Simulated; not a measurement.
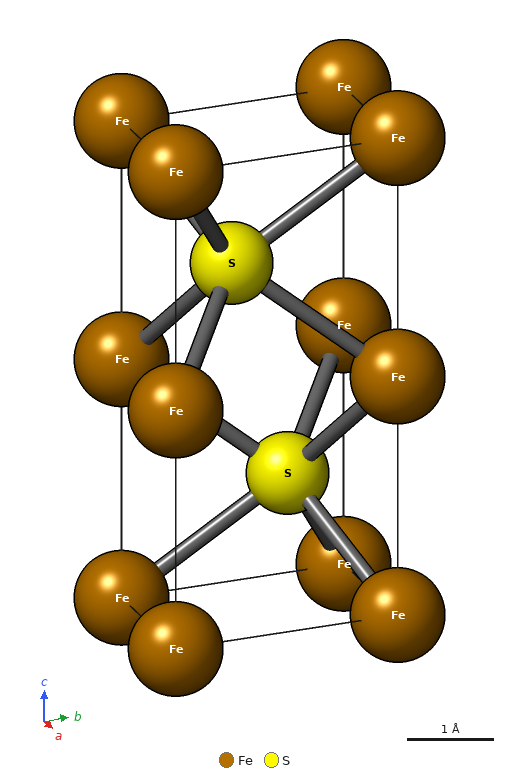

The structure above is drawn in ball-and-stick style and viewed slightly off an axis. Thin lines show the conventional unit cell, with boundary atoms drawn in all their periodic places.

Size of the cell: a = 3.430 Å, b = 3.430 Å, c = 5.680 Å, α = 90.00°, β = 90.00°, γ = 120.00°.

Bond cut-offs: Fe–S up to 3.07 Å (cut-off distances).

**Determine the stoichiometry.**

FeS. The cell holds 2 Fe, 2 S, counting shared atoms by their share.

**What structure family is shown?**

Nickel arsenide (NiAs) type.

**How many neighbours does S have, and of what kind?**

Each S has six Fe in a distorted trigonal prismatic arrangement at about 2.4 Å.

**Does the bonding give isolated units, chains, sheets or a framework?**

The bonds build a three-dimensional framework.

It derives from a structure as deposited in the Crystallography Open Database. Earlier steps of the study may have refined or changed the cell and positions. It was run through an electronic-structure code as a DFT input.

At this level of theory the cell isn't at rest (compressed, at 15 GPa), so its distances can differ from those at equilibrium, the more so the softer the solid.

Time and hardware: the run behind this (4 atoms in its input) took 4.7 s on 2 threads (processor not recorded). The program was a development build.
